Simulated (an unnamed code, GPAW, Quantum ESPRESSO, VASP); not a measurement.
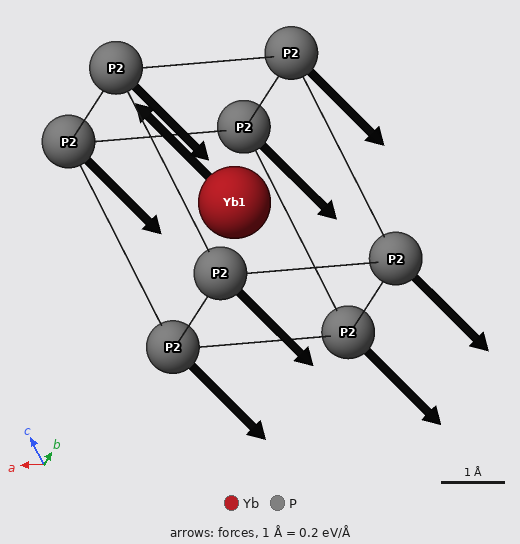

YbP (2 atoms) with its atoms moved off their places at random, by some hundredths of an ångström. The arrows are the forces from VASP (PBE potentials, release 64 Yb, P). The parent cell is a structure as deposited in the Crystallography Open Database.

```
Yb P
1.0
     0.00000    2.77575    2.77575
     2.77575    0.00000    2.77575
     2.77575    2.77575    0.00000
Yb P
1 1
Direct
  0.49115 0.49913 0.49868
  0.99416 0.99149 0.01357
```

The same cell was run in four programs or potential sets. Alike in all runs: functional PBE; k mesh 8 × 8 × 8 on the run's cell of 2 atoms; occupations fermi-dirac, width 0.05 eV; collinear spin, ferromagnetic start; no spin-orbit coupling. The table gives the Cartesian components of the force on Yb1; with the net force removed, that on P2 is equal and opposite.

| program | Fx on Yb1 (eV/Å) | Fy on Yb1 (eV/Å) | Fz on Yb1 (eV/Å) |
| --- | --- | --- | --- |
| VASP (PBE potentials, release 64 Yb, P) | 0.123 | 0.305 | -0.078 |
| GPAW (PAW data 1.2.1) | 0.125 | 0.311 | -0.080 |
| Quantum ESPRESSO (SSSP 1.3 efficiency) | 0.122 | 0.305 | -0.078 |
| unnamed-code LAPW (all-electron) | ? | ? | ? |

Question: Estimate the row of unnamed-code LAPW (all-electron).

Answer: (0.122, 0.304, -0.078) eV/Å on Yb1. The medians of the other rows are 0.123, 0.305, -0.078 eV/Å.

Question: How well do the programs agree?

Answer: The size of the force spans 0.337 to 0.345 eV/Å. Against the median force vectors, the rows deviate by 0.001 eV/Å rms or less as a rule, and GPAW (PAW data 1.2.1) most, by 0.006 eV/Å. With one functional throughout, the spread comes from potentials, basis sets and numerical settings. Deviations count direction as well as size.

Notes on single rows: GPAW (PAW data 1.2.1): one-centre terms of the f shell are cut off; unnamed-code LAPW (all-electron): an open f shell can end in a state above the lowest.

Caveat: semilocal functionals without U treat localised f shells poorly, and where the shell is open runs can settle in different occupations.

How long it took:

|  | VASP | GPAW | Quantum ESPRESSO | unnamed code |
| --- | --- | --- | --- | --- |
| wall time | - | - | - | 6.6 min |
| run on | 1 core | 1 thread | 1 thread | 2 threads |
| processor | Intel Xeon Platinum 8559C (Emerald Rapids) | Arm Neoverse V1 | Arm Neoverse V2 | Arm Neoverse V1 |
| launch command | `mpirun -np 1 vasp_std > vasp.out` | `OMP_NUM_THREADS=1 python run.py` | `OMP_NUM_THREADS=1 pw.x -in pw.in > pw.out` | `dft run input.yaml --threads 2 --pin off --max-ram 6144MiB --backend cpu --events-out ev --progress --plain --runs-dir out` |

Each time is that of a single run on a host shared with other jobs, which can slow it. A run may also have computed things that aren't shown. The unnamed code was a development build. The version of Quantum ESPRESSO was 7.5.
